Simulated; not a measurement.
## Single-point calculation, with input and output: Si15PS32 (charge +1) (part 2 of 2)

The same run, continued: Si15PS32 (defect cell, 48 atoms in the cell, total charge +1); DFT PBE, scalar-relativistic, plane waves, PAW, spin-polarised; cutoff 420 eV, 2×2×2 k-mesh, Gaussian smearing of 0.05 eV, collinear spins. The structure derives from an entry of the Crystallography Open Database.

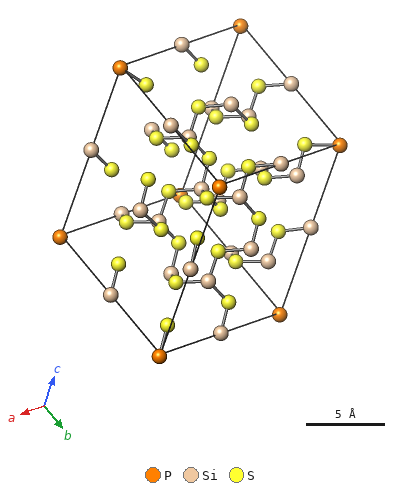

**Figure 1.** The structure as given in the input (ball-and-stick view of the cell of the calculation, seen at an oblique angle).

Output, continued:
```
  atom  45  S     -0.01365437    -0.07196471    -0.12793154
  atom  46  S     -0.00720082     0.00120270    -0.04789231
  atom  47  S      0.02634254     0.00421392     0.03108113
  atom  48  S      0.03982918    -0.00068013     0.03517428
  max |Σ_I F_I| component: 2.26e-6 eV/Å
--- Band table (eV; the first three rows and the last of 16) ---
  k-point 0 ↑: bands = ["-10.8054", "-9.9517", "-9.6357", "-9.5795", "-9.5713", "-9.2268", "-9.1648", "-9.1251", "-9.1009", "-9.0126", "-8.9925", "-8.7075", "-8.6605", "-8.6273", "-8.6001", "-8.1663", "-8.1385", "-8.0888", "-7.8586", "-7.8225", "-7.8010", "-7.7960", "-7.7717", "-7.7640", "-7.7338", "-7.7080", "-7.6997", "-7.6223", "-7.5538", "-7.5467", "-7.5272", "-7.2303", "-5.3283", "-3.9342", "-3.5033", "-3.4458", "-3.4058", "-3.0058", "-2.8650", "-2.8403",
      "-2.7765", "-2.5424", "-2.5000", "-1.6501", "-1.5699", "-1.5305", "-1.4430", "-1.1244", "-0.9938", "-0.7230", "-0.6208", "-0.6053", "-0.5990", "-0.4465", "-0.3623", "-0.1574", "-0.0600", "-0.0021", "0.0879", "0.1078", "0.1099", "0.1173", "0.1823", "0.2174", "0.2199", "0.5935", "0.6954", "0.8129", "0.8656", "0.9696", "1.0976", "1.1681", "1.2590", "1.3425", "1.3569", "1.3689", "1.3722", "1.4328", "1.5086", "1.5387",
      "1.5797", "1.6269", "1.6641", "1.7013", "1.7301", "1.7804", "1.8466", "1.8663", "2.1067", "2.1188", "2.1441", "2.2026", "2.2124", "2.2278", "2.2553", "2.3192", "2.3276", "2.5214", "2.5582", "2.8634", "2.8691", "3.0078", "3.0513", "3.0914", "3.1243", "3.1324", "3.1486", "3.2711", "3.3244", "3.3308", "3.3327", "3.6069", "3.6846", "3.7119", "3.7248", "3.7889", "3.8175", "3.8226", "3.8421", "3.8512",
      "3.8765", "3.9131", "3.9406", "3.9837", "3.9993", "4.0026", "4.0155", "4.0637", "5.0802", "6.8701", "7.0165", "7.2819", "7.3269", "7.5279", "7.6123", "7.6993", "7.7788", "7.8330", "7.8852", "7.8896", "7.9480", "7.9601", "8.1624", "8.2050", "8.2179", "8.2878", "8.5220", "8.5393", "8.6100", "8.6199", "8.6656", "8.6936", "8.7172", "8.7310", "8.7411", "8.9265", "9.0471", "9.0765", "9.1196", "9.1220",
      "9.2618", "9.3185", "9.4857", "9.6049", "9.6901", "9.8003", "9.9615", "9.9952", "10.0934", "10.1374", "10.1505", "10.2502", "10.3337", "10.4046", "10.4376", "10.5009", "10.5509"]
  k-point 1 ↑: bands = ["-10.7811", "-9.8813", "-9.6876", "-9.6642", "-9.5920", "-9.5732", "-9.1647", "-9.1504", "-9.0888", "-8.9945", "-8.6183", "-8.6126", "-8.5615", "-8.5407", "-8.2214", "-8.2100", "-8.1876", "-7.9668", "-7.9214", "-7.8966", "-7.8631", "-7.8447", "-7.8202", "-7.7833", "-7.7735", "-7.7710", "-7.7589", "-7.7434", "-7.5459", "-7.5323", "-7.5253", "-7.5184", "-5.2060", "-3.5443", "-3.3981", "-3.3766", "-3.3469", "-3.3010", "-2.8712", "-2.7994",
      "-2.7674", "-2.6928", "-1.9218", "-1.7823", "-1.6836", "-1.6577", "-1.4344", "-1.4133", "-1.0224", "-0.9832", "-0.7560", "-0.5372", "-0.3917", "-0.3836", "-0.3588", "-0.3246", "-0.3210", "-0.2603", "-0.2560", "-0.2328", "0.0848", "0.1078", "0.2194", "0.2326", "0.5033", "0.7641", "0.8148", "0.8519", "0.9480", "1.0302", "1.0347", "1.1180", "1.1517", "1.2495", "1.3055", "1.3770", "1.3915", "1.4241", "1.4942", "1.5284",
      "1.6357", "1.8419", "1.8521", "1.8847", "1.9939", "2.0543", "2.0715", "2.1009", "2.1098", "2.1851", "2.2074", "2.2142", "2.2776", "2.2910", "2.4829", "2.5222", "2.5893", "2.6029", "2.6561", "2.8006", "2.9632", "2.9699", "2.9862", "3.0065", "3.0376", "3.0534", "3.0949", "3.1553", "3.3714", "3.4492", "3.4509", "3.5258", "3.5405", "3.5628", "3.5889", "3.6032", "3.6259", "3.6539", "3.6551", "3.6748",
      "3.6950", "3.7026", "3.7070", "3.7187", "4.0158", "4.0373", "4.0742", "4.0766", "5.1927", "7.0447", "7.1766", "7.3446", "7.9169", "7.9791", "7.9815", "8.0416", "8.0485", "8.0678", "8.1023", "8.1069", "8.1228", "8.1513", "8.2209", "8.2360", "8.2476", "8.2949", "8.3145", "8.3865", "8.3930", "8.4548", "8.4666", "8.4954", "8.5844", "8.6222", "8.6410", "8.6666", "8.6982", "8.7244", "9.1084", "9.1529",
      "9.2745", "9.2925", "9.3995", "9.4331", "9.6529", "9.7385", "9.8957", "9.9248", "9.9266", "9.9729", "10.0217", "10.0651", "10.0684", "10.1114", "10.1545", "10.2019", "10.2100"]
  k-point 2 ↑: bands = ["-10.7852", "-9.9113", "-9.7424", "-9.5782", "-9.5195", "-9.3943", "-9.3677", "-9.3518", "-8.8827", "-8.8587", "-8.7520", "-8.6592", "-8.6061", "-8.5538", "-8.3587", "-8.1954", "-8.1413", "-8.0482", "-7.9481", "-7.9133", "-7.8540", "-7.8488", "-7.7984", "-7.7767", "-7.7530", "-7.7152", "-7.6950", "-7.6639", "-7.6144", "-7.5910", "-7.4749", "-7.3726", "-5.2421", "-3.7889", "-3.5762", "-3.2902", "-3.2341", "-3.1517", "-3.0805", "-2.9915",
      "-2.3519", "-2.1941", "-2.1793", "-2.0423", "-1.9439", "-1.8027", "-1.4637", "-1.3118", "-1.0829", "-0.7932", "-0.6318", "-0.5485", "-0.4820", "-0.3112", "-0.2383", "-0.1935", "-0.1663", "-0.0965", "-0.0523", "0.0023", "0.0785", "0.1390", "0.2238", "0.2501", "0.4575", "0.6308", "0.7256", "0.8229", "0.8693", "0.8898", "0.9142", "0.9727", "1.1173", "1.2173", "1.3128", "1.4089", "1.4359", "1.4608", "1.5118", "1.5876",
      "1.6340", "1.6745", "1.7775", "1.8446", "1.8974", "1.9490", "2.0472", "2.1013", "2.1884", "2.2141", "2.2405", "2.2875", "2.3241", "2.3360", "2.3586", "2.3793", "2.4205", "2.4444", "2.5163", "2.5713", "2.8883", "2.9151", "3.0867", "3.1073", "3.1462", "3.1631", "3.2400", "3.2839", "3.2987", "3.3040", "3.3366", "3.3583", "3.4495", "3.5819", "3.6685", "3.6866", "3.7024", "3.7303", "3.7940", "3.8099",
      "3.8404", "3.8786", "3.9000", "3.9101", "3.9514", "3.9773", "4.0088", "4.0648", "5.1827", "7.0029", "7.1110", "7.2485", "7.6292", "7.6973", "7.8446", "7.8910", "7.9123", "7.9259", "7.9707", "8.0404", "8.0887", "8.1475", "8.1813", "8.2379", "8.2557", "8.2935", "8.3242", "8.4714", "8.5486", "8.5790", "8.6448", "8.6785", "8.6874", "8.7673", "8.8213", "8.8313", "8.9532", "8.9848", "9.0332", "9.1556",
      "9.2728", "9.3151", "9.4093", "9.4482", "9.4989", "9.5920", "9.6675", "9.7348", "9.7902", "9.8495", "9.9360", "9.9526", "10.1064", "10.1612", "10.2885", "10.3398", "10.3933"]
  k-point 7 ↓: bands = ["-10.7777", "-9.8715", "-9.6763", "-9.6750", "-9.6038", "-9.5987", "-9.1858", "-9.1130", "-9.0878", "-8.9848", "-8.7138", "-8.5498", "-8.5183", "-8.4812", "-8.3051", "-8.1908", "-8.1018", "-8.0883", "-8.0241", "-7.8753", "-7.8665", "-7.8477", "-7.8169", "-7.8068", "-7.8037", "-7.7953", "-7.7179", "-7.6294", "-7.6053", "-7.6027", "-7.4234", "-7.4093", "-5.2468", "-3.7478", "-3.5066", "-3.3802", "-3.3593", "-3.3246", "-2.7503", "-2.5988",
      "-2.5022", "-2.4475", "-2.0336", "-2.0095", "-1.8492", "-1.7828", "-1.7191", "-1.7032", "-0.9130", "-0.7930", "-0.6440", "-0.4692", "-0.4055", "-0.3658", "-0.3019", "-0.1284", "-0.0951", "-0.0830", "0.0374", "0.0637", "0.0777", "0.0820", "0.3277", "0.3760", "0.3934", "0.5030", "0.6399", "0.7524", "1.0029", "1.0607", "1.0991", "1.1314", "1.1351", "1.1847", "1.2423", "1.2451", "1.2731", "1.3013", "1.3022", "1.3150",
      "1.7056", "1.7266", "1.7322", "1.8357", "1.9068", "2.0018", "2.0348", "2.0702", "2.0847", "2.1181", "2.1340", "2.1465", "2.2249", "2.2499", "2.5406", "2.5971", "2.6682", "2.7229", "2.7468", "2.8133", "2.9330", "2.9590", "2.9938", "3.0126", "3.1001", "3.1252", "3.2569", "3.3064", "3.3359", "3.3711", "3.3804", "3.3965", "3.4795", "3.5071", "3.5149", "3.5881", "3.6807", "3.7140", "3.7255", "3.7619",
      "3.8152", "3.8518", "3.8794", "3.9194", "3.9812", "3.9960", "4.0336", "4.0376", "5.1742", "6.9621", "7.0688", "7.3726", "7.7052", "7.7094", "7.7292", "7.8038", "7.8100", "7.8524", "7.8820", "7.8907", "7.9627", "8.0000", "8.0317", "8.1206", "8.3856", "8.4513", "8.5410", "8.5460", "8.5895", "8.6000", "8.6869", "8.7088", "8.7803", "8.8369", "8.8848", "8.9072", "8.9345", "8.9416", "9.0139", "9.0733",
      "9.3996", "9.4153", "9.4568", "9.4925", "9.5060", "9.5375", "9.5402", "9.5649", "9.7014", "9.8463", "9.9329", "10.2279", "10.3190", "10.3313", "10.3703", "10.3803", "10.4355"]
--- Löwdin populations: 48 sites ---
  site symbol       q [e]    m [muB]
     0      P      4.2526     0.0000
     1     Si      3.2793    -0.0000
     2     Si      3.2846    -0.0000
     3     Si      3.2872    -0.0000
     4     Si      3.2846    -0.0000
     5     Si      3.2841    -0.0000
     6     Si      3.2793    -0.0000
     7     Si      3.2793    -0.0000
     8     Si      3.2920     0.0000
     9     Si      3.2829    -0.0000
    10     Si      3.2828    -0.0000
    11     Si      3.2815    -0.0000
    12     Si      3.2936     0.0000
    13     Si      3.2918     0.0000
    14     Si      3.2816    -0.0000
    15     Si      3.2937     0.0000
    16      S      6.1175    -0.0000
    17      S      6.2147    -0.0000
    18      S      6.2141     0.0000
    19      S      6.2229     0.0000
    20      S      6.1998     0.0000
    21      S      6.2110     0.0000
    22      S      6.2213    -0.0000
    23      S      6.2332    -0.0000
    24      S      6.2126    -0.0000
    25      S      6.2243     0.0000
    26      S      6.2248     0.0000
    27      S      6.2131     0.0000
    28      S      6.0730    -0.0000
    29      S      6.2028     0.0000
    30      S      6.2171    -0.0000
    31      S      6.2096     0.0000
    32      S      6.2148    -0.0000
    33      S      6.2212     0.0000
    34      S      6.2109     0.0000
    35      S      6.2141     0.0000
    36      S      6.2225     0.0000
    37      S      6.2002     0.0000
    38      S      6.2336    -0.0000
    39      S      6.1167    -0.0000
    40      S      6.2094     0.0000
    41      S      6.2133    -0.0000
    42      S      6.2135     0.0000
    43      S      6.0706    -0.0000
    44      S      6.2025     0.0000
    45      S      6.2245     0.0000
    46      S      6.2247     0.0000
    47      S      6.2173    -0.0000
  spilling = 0.015812 (of n_electrons = 256.000000)
--- Bader charges: 48 sites ---
  site symbol  charge [e]  shift [e]    m [muB]
     0      P      0.8874     0.0112     0.0000
     1     Si      2.5259     0.0187     0.0000
     2     Si      2.5274     0.0185     0.0000
     3     Si      2.5410     0.0186     0.0000
     4     Si      2.5269     0.0185     0.0000
     5     Si      2.5300     0.0185     0.0000
     6     Si      2.5323     0.0185     0.0000
     7     Si      2.5255     0.0187     0.0000
     8     Si      2.5097     0.0184     0.0000
     9     Si      2.5319     0.0185     0.0000
    10     Si      2.5316     0.0185     0.0000
    11     Si      2.5351     0.0186     0.0000
    12     Si      2.5254     0.0181     0.0000
    13     Si      2.5103     0.0188     0.0000
    14     Si      2.5347     0.0186     0.0000
    15     Si      2.5251     0.0180     0.0000
    16      S     -0.7521     0.0078     0.0000
    17      S     -1.2480     0.0093     0.0000
    18      S     -1.2490     0.0093     0.0000
    19      S     -1.2565     0.0093     0.0000
    20      S     -1.2315     0.0093     0.0000
    21      S     -1.2440     0.0093     0.0000
    22      S     -1.2519     0.0092     0.0000
    23      S     -1.2438     0.0092     0.0000
    24      S     -1.2460     0.0096     0.0000
    25      S     -1.2550     0.0092     0.0000
    26      S     -1.2565     0.0092     0.0000
    27      S     -1.2500     0.0095     0.0000
    28      S     -0.6908     0.0059     0.0000
    29      S     -1.2252     0.0092     0.0000
    30      S     -1.2481     0.0093     0.0000
    31      S     -1.2518     0.0093     0.0000
    32      S     -1.2478     0.0093     0.0000
    33      S     -1.2522     0.0092     0.0000
    34      S     -1.2445     0.0093     0.0000
    35      S     -1.2484     0.0093     0.0000
    36      S     -1.2563     0.0093     0.0000
    37      S     -1.2323     0.0093     0.0000
    38      S     -1.2443     0.0092     0.0000
    39      S     -0.7535     0.0082     0.0000
    40      S     -1.2521     0.0093     0.0000
    41      S     -1.2452     0.0096     0.0000
    42      S     -1.2497     0.0095     0.0000
    43      S     -0.6895     0.0061     0.0000
    44      S     -1.2253     0.0092     0.0000
    45      S     -1.2565     0.0092     0.0000
    46      S     -1.2548     0.0092     0.0000
    47      S     -1.2477     0.0093     0.0000
  estimated error of the sums over rays = 5.5e-4 e
```

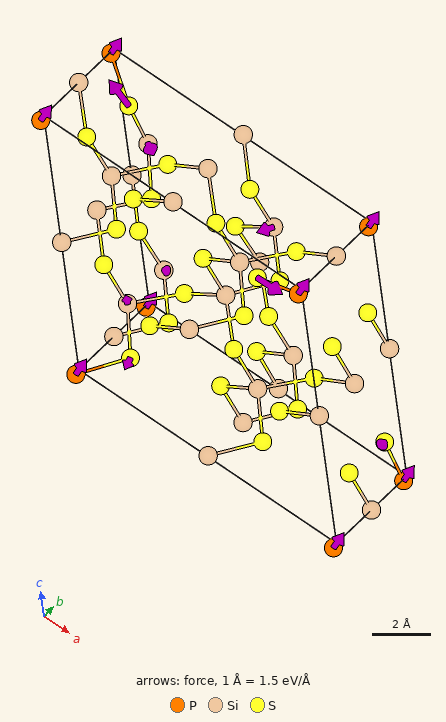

**Figure 2.** Forces on the atoms as pink arrows (ball-and-stick view of the cell of the calculation, seen slightly off an axis); the smallest are left out. The largest act on S29 (1.95 eV/Å); S44 (1.92 eV/Å); Si13 (1.08 eV/Å); Si16 (1.07 eV/Å), among others. Atoms are counted from 1 in the order of the input and aren't labelled in the picture. The geometry is not a stationary point of this energy.

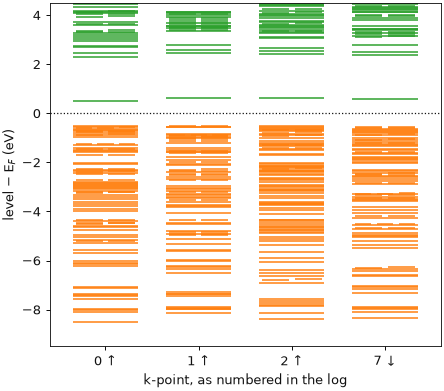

**Figure 3.** Kohn–Sham levels near the Fermi level (dotted) at the few k-points that the log prints; levels within 0.02 eV of each other stand side by side. Among these points the highest filled and lowest empty levels are 1.00 eV apart, which is the gap on the mesh.

Summary:

| quantity | value |
| --- | --- |
| outcome | converged |
| electrons treated | 256 |
| free energy | −39191.1540 eV |
| Fermi energy | 4.579 eV |
| gap on the k-point mesh | 1.00 eV |
| net moment of the cell | 0.00 μB |
| integrated absolute moment | 0.00 μB |
| largest force (length of the vector) | 1.945 eV/Å |
| wall time | 4 min (CPU time 16 min) |
| peak memory | 5.2 GiB |

Notes:

Warnings of the run: starting moments were lost or changed.

Hardware: 4 threads of Arm Neoverse V1. The host was shared with other jobs. The program was a development build.
